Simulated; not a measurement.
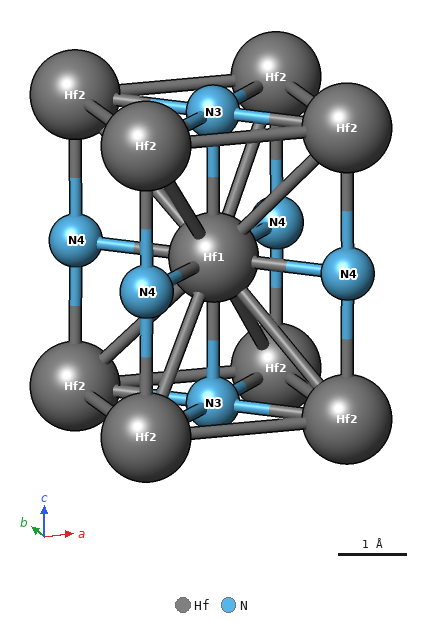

Figure 1. The input geometry of the first run (ball-and-stick view of the cell of the calculation, seen slightly off an axis; atoms are numbered from 1 in the order of the input). An atom can appear more than once, as a periodic image. Near neighbours in the periodic cell (some may lie outside the picture): Hf has 12 Hf at 3.13 to 3.19 Å and 6 N at 2.20 to 2.27 Å; N has 6 Hf at 2.20 to 2.27 Å.

**HfN: a changed input and its effect**

System: HfN (Cmcm, 4 atoms in the cell).
Method of the first run: DFT LDA, scalar-relativistic, plane waves, PAW, PAW set soft_1, no spin polarisation.

The structure derives from an entry of the Crystallography Open Database. Text and figures count atoms from 1; the logs count them from 0 in places.

## Input file, the first run
```yaml
crystal:
  lattice:
    - [0.0, -2.2339756809, -2.2339756809]
    - [0.0, 2.2339756809, -2.2339756809]
    - [4.4679513618, 0.0, 0.0]
  atoms:
    - { symbol: Hf, position: [0.5049112898, 0.4950887102, 0.5] }
    - { symbol: Hf, position: [-0.0049112898, 0.0049112898, 0.0] }
    - { symbol: "N", position: [0.5022529524, 0.4977470476, 0.0] }
    - { symbol: "N", position: [-0.0022529524, 0.0022529524, 0.5] }
basis:
  ecutwfc: 520.0
kpoints:
  mp_grid: { grid: [14, 14, 10] }
hamiltonian:
  xc: lda
  pseudopotentials: { kind: paw, paw: { folder: soft_1 } }
scf:
  occupations: { method: gaussian, width: 0.15 }
output:
  forces: true
  stress: true
  eigenvalues: true
```

Command:
```bash
dft run input.yaml --threads 2 --pin off --max-ram 4096MiB --backend cpu --events-out ev --progress --plain --runs-dir out
```

Hardware: 2 threads of Arm Neoverse N1, 98 GiB of memory available, shared host.

## Output, shortened to warnings, some set-up lines, iterations and results (the first run)
```
Warning: [file] the record states the generating functional pbe (its physics header spells it `PBE`), which answers neither for hamiltonian.xc's functional nor for the lda family's — results may be inconsistent (PPs are generated against a specific XC)
Warning: [file] the record states the generating functional pbe (its physics header spells it `PBE`), which answers neither for hamiltonian.xc's functional nor for the lda family's — results may be inconsistent (PPs are generated against a specific XC)
Basis set: ecut = 520 eV, 1229 PW (Γ)
Symmetry: 8 space group operations
k-points: 342 of 1960
Initial density: superposition of atomic densities (chi_scale 0.1, normalization cell, long waves kept (reshape's long-wave potential 0.00 eV rms))
[...]
SCF iter   1: F=—  HF=-31710.679586 eV  |F-HF|=—  |Δ(HF+E_count)|=         —  Δρ=4.68e-2  dr2=6.03e-1  ethr=3.10e-3  ⟨swp⟩=4.8  Hψ=40945  notcnv=0  defer=17
SCF iter   2: F=—  HF=-31710.588958 eV  |F-HF|=—  |Δ(HF+E_count)|=   9.06e-2  Δρ=2.78e-2  dr2=1.55e-1  ethr=9.72e-4  ⟨swp⟩=1.8  Hψ=16453  notcnv=0  defer=166
SCF iter   3: F=—  HF=-31710.559228 eV  |F-HF|=—  |Δ(HF+E_count)|=   2.97e-2  Δρ=7.43e-3  dr2=2.01e-2  ethr=2.51e-4  ⟨swp⟩=1.0  Hψ=12462  notcnv=0  defer=166
SCF iter   4: F=—  HF=-31710.554632 eV  |F-HF|=—  |Δ(HF+E_count)|=   4.60e-3  Δρ=1.90e-3  dr2=1.23e-3  ethr=3.24e-5  ⟨swp⟩=2.1  Hψ=22434  notcnv=0  defer=166
SCF iter   5: F=—  HF=-31710.554299 eV  |F-HF|=—  |Δ(HF+E_count)|=   3.33e-4  Δρ=9.65e-4  dr2=2.53e-4  ethr=1.98e-6  ⟨swp⟩=2.3  Hψ=25280  notcnv=0  defer=342
SCF iter   6: F=—  HF=-31710.554153 eV  |F-HF|=—  |Δ(HF+E_count)|=   1.46e-4  Δρ=4.31e-4  dr2=5.21e-5  ethr=4.08e-7  ⟨swp⟩=2.0  Hψ=20521  notcnv=0  defer=349
SCF iter   7: F=—  HF=-31710.554100 eV  |F-HF|=—  |Δ(HF+E_count)|=   5.29e-5  Δρ=1.02e-4  dr2=2.90e-6  ethr=8.40e-8  ⟨swp⟩=2.0  Hψ=22727  notcnv=0  defer=371
SCF iter   8: F=—  HF=-31710.554099 eV  |F-HF|=—  |Δ(HF+E_count)|=   7.61e-7  Δρ=1.82e-5  dr2=1.28e-7  ethr=4.68e-9  ⟨swp⟩=2.1  Hψ=20470  notcnv=0  defer=371
SCF iter   9: F=-31710.554099 eV  HF=-31710.554099 eV  |F-HF|=1.35e-10  |Δ(HF+E_count)|=   1.52e-8  Δρ=3.12e-6  dr2=2.00e-9  ethr=1.61e-10  ⟨swp⟩=9.1  Hψ=55185  notcnv=0
SCF 1 converged in 9 iterations: F = -31710.554099 eV  dr2 = 2.00e-9
SCF converged after 9 iterations
Free energy (F): -31710.554099 eV
Harris-Foulkes:  -31710.554099 eV  (|F-HF|=1.35e-10)
Internal energy: -31710.539692 eV  (E = F + TS)
E sigma→0 (E₀):  -31710.546896 eV
Entropy (-TS):   -0.014408 eV (-3.602 meV/atom)
Fermi energy:    22.555180 eV
--- Per-component energies (eV) ---
  E_band       = 286.494755
  E_kinetic    = 1083.316454
  E_local      = -11729.723626  (includes V_loc(G=0)·N_el)
  E_nonlocal   = 223.401029
  E_hartree    = 5779.846224
  E_xc         = -650.896799
  E_vxc        = -665.861216  (∫ρ·V_xc dr)
  E_paw        = -15151.050703  (= ΣΔE_a)
  E_vpaw       = -184.333037  (= ΣTr[D̂ρ^β])
  E_aug_tail   = 0.000088  (compensation charges beyond the density's cutoff)
  E_ewald      = -11270.506623
  E_core_change = 5.074264  (= ΣΔE_core)
  E_smearing   = -0.014408  (= −TS)
  E_closure    = -0.000000  (closes the sum)
  Σ components = -31710.554099   (vs F -31710.554099, Δ=0.00e0)
--- Forces (eV/Å), atoms counted from 1 ---
  atom   1  Hf     0.00000000     0.47918909     0.00000000
  atom   2  Hf     0.00000000    -0.47918909     0.00000000
  atom   3  N      0.00000000     0.28932932     0.00000000
  atom   4  N      0.00000000    -0.28932932     0.00000000
  max |Σ_I F_I| component: 0.00e0 eV/Å
--- Stress (GPa, compression-positive) ---
       -0.480912       0.000000       0.000000
        0.000000       0.771567       0.000000
        0.000000       0.000000       0.304005
  P = ⅓ Tr σ = 0.1982 GPa (1.982 kbar)
```

For the second run the input was changed thus:
```diff
-    - { symbol: Hf, position: [0.5049112898, 0.4950887102, 0.5] }
-    - { symbol: Hf, position: [-0.0049112898, 0.0049112898, 0.0] }
-    - { symbol: "N", position: [0.5022529524, 0.4977470476, 0.0] }
-    - { symbol: "N", position: [-0.0022529524, 0.0022529524, 0.5] }
+    - { symbol: Hf, position: [0.5147328964, 0.4852671036, 0.5] }
+    - { symbol: Hf, position: [-0.0147328964, 0.0147328964, 0.0] }
+    - { symbol: "N", position: [0.5067364756, 0.4932635244, 0.0] }
+    - { symbol: "N", position: [-0.0067364756, 0.0067364756, 0.5] }
```

How does the second run compare with the first run?

With the same functional and potentials, the second run lies 27.1 meV per atom higher. The pressure goes from 0.20 to 1.64 GPa. The largest force goes from 0.479 to 1.467 eV/Å. The number of SCF iterations is the same.

## Output, shortened to warnings, some set-up lines, iterations and results (the second run)
```
Warning: [file] the record states the generating functional pbe (its physics header spells it `PBE`), which answers neither for hamiltonian.xc's functional nor for the lda family's — results may be inconsistent (PPs are generated against a specific XC)
Warning: [file] the record states the generating functional pbe (its physics header spells it `PBE`), which answers neither for hamiltonian.xc's functional nor for the lda family's — results may be inconsistent (PPs are generated against a specific XC)
Basis set: ecut = 520 eV, 1229 PW (Γ)
Symmetry: 8 space group operations
k-points: 342 of 1960
Initial density: superposition of atomic densities (chi_scale 0.1, normalization cell, long waves kept (reshape's long-wave potential 0.00 eV rms))
[...]
SCF iter   1: F=—  HF=-31710.592966 eV  |F-HF|=—  |Δ(HF+E_count)|=         —  Δρ=4.78e-2  dr2=6.57e-1  ethr=3.10e-3  ⟨swp⟩=4.9  Hψ=41414  notcnv=0  defer=18
SCF iter   2: F=—  HF=-31710.488567 eV  |F-HF|=—  |Δ(HF+E_count)|=   1.04e-1  Δρ=2.83e-2  dr2=1.73e-1  ethr=1.06e-3  ⟨swp⟩=1.9  Hψ=16775  notcnv=0  defer=214
SCF iter   3: F=—  HF=-31710.451887 eV  |F-HF|=—  |Δ(HF+E_count)|=   3.67e-2  Δρ=7.63e-3  dr2=2.29e-2  ethr=2.80e-4  ⟨swp⟩=1.0  Hψ=12462  notcnv=0  defer=214
SCF iter   4: F=—  HF=-31710.446182 eV  |F-HF|=—  |Δ(HF+E_count)|=   5.70e-3  Δρ=2.03e-3  dr2=1.48e-3  ethr=3.69e-5  ⟨swp⟩=2.0  Hψ=22547  notcnv=0  defer=214
SCF iter   5: F=—  HF=-31710.445811 eV  |F-HF|=—  |Δ(HF+E_count)|=   3.71e-4  Δρ=1.03e-3  dr2=3.33e-4  ethr=2.38e-6  ⟨swp⟩=2.2  Hψ=24694  notcnv=0  defer=379
SCF iter   6: F=—  HF=-31710.445587 eV  |F-HF|=—  |Δ(HF+E_count)|=   2.24e-4  Δρ=4.22e-4  dr2=6.08e-5  ethr=5.38e-7  ⟨swp⟩=2.0  Hψ=22143  notcnv=0  defer=379
SCF iter   7: F=—  HF=-31710.445527 eV  |F-HF|=—  |Δ(HF+E_count)|=   6.03e-5  Δρ=9.69e-5  dr2=3.60e-6  ethr=9.80e-8  ⟨swp⟩=2.0  Hψ=23188  notcnv=0  defer=432
SCF iter   8: F=—  HF=-31710.445526 eV  |F-HF|=—  |Δ(HF+E_count)|=   8.45e-7  Δρ=1.84e-5  dr2=1.67e-7  ethr=5.81e-9  ⟨swp⟩=2.9  Hψ=22765  notcnv=0  defer=436
SCF iter   9: F=-31710.445526 eV  HF=-31710.445526 eV  |F-HF|=2.45e-9  |Δ(HF+E_count)|=   4.17e-8  Δρ=3.06e-6  dr2=3.40e-9  ethr=1.61e-10  ⟨swp⟩=9.4  Hψ=61563  notcnv=0
SCF 1 converged in 9 iterations: F = -31710.445526 eV  dr2 = 3.40e-9
SCF converged after 9 iterations
Free energy (F): -31710.445526 eV
Harris-Foulkes:  -31710.445526 eV  (|F-HF|=2.45e-9)
Internal energy: -31710.431177 eV  (E = F + TS)
E sigma→0 (E₀):  -31710.438351 eV
Entropy (-TS):   -0.014349 eV (-3.587 meV/atom)
Fermi energy:    22.551910 eV
--- Per-component energies (eV) ---
  E_band       = 286.562358
  E_kinetic    = 1084.067488
  E_local      = -11744.886255  (includes V_loc(G=0)·N_el)
  E_nonlocal   = 223.483865
  E_hartree    = 5787.364776
  E_xc         = -651.082947
  E_vxc        = -666.097738  (∫ρ·V_xc dr)
  E_paw        = -15151.245320  (= ΣΔE_a)
  E_vpaw       = -184.733677  (= ΣTr[D̂ρ^β])
  E_aug_tail   = 0.000077  (compensation charges beyond the density's cutoff)
  E_ewald      = -11263.207125
  E_core_change = 5.074264  (= ΣΔE_core)
  E_smearing   = -0.014349  (= −TS)
  E_closure    = 0.000000  (closes the sum)
  Σ components = -31710.445526   (vs F -31710.445526, Δ=0.00e0)
--- Forces (eV/Å), atoms counted from 1 ---
  atom   1  Hf     0.00000000     1.46689298     0.00000000
  atom   2  Hf     0.00000000    -1.46689298     0.00000000
  atom   3  N      0.00000000     0.89590279     0.00000000
  atom   4  N      0.00000000    -0.89590279     0.00000000
  max |Σ_I F_I| component: 2.22e-16 eV/Å
--- Stress (GPa, compression-positive) ---
       -0.103043       0.000000       0.000000
        0.000000       4.631176       0.000000
        0.000000       0.000000       0.385736
  P = ⅓ Tr σ = 1.6380 GPa (16.380 kbar)
```

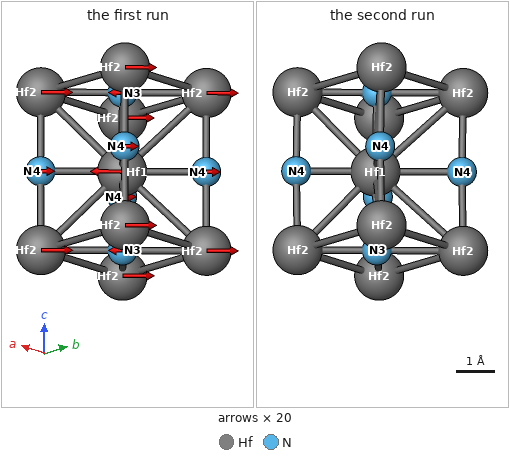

Figure 2. The two input geometries at one scale (ball-and-stick view of the cell of the calculation, seen at an oblique angle). The red arrows on the first give the shifts of the atoms relative to the cell, with their mean removed, magnified 20 times. The largest moves, 0.044 Å, are those of Hf1 and Hf2. Largest moves by element: Hf 0.044 Å, N 0.020 Å. (The mean shift of all atoms is removed.) The cell doesn't change. Among the contacts that change: Hf1–N4 2.202 → 2.138 Å, Hf1–Hf2 3.191 → 3.254 Å.

## The two runs side by side

```csv
quantity,the first run,the second run
outcome,converged,converged
free energy per atom (eV),−7927.6385,−7927.6114
"energy per atom, smearing taken to zero (eV)",−7927.6367,−7927.6096
gap on the mesh (eV),0.00,0.00
pressure (GPa),0.20,1.64
largest force (eV/Å),0.479,1.467
SCF iterations,9,9
irreducible k-points,342,342
plane waves at Γ,1229,1229
wall time (shared host),38 s,40 s
```

For both runs: Warnings: the PAW datasets were made with another functional. Spin–orbit coupling is left out, which matters for Hf.
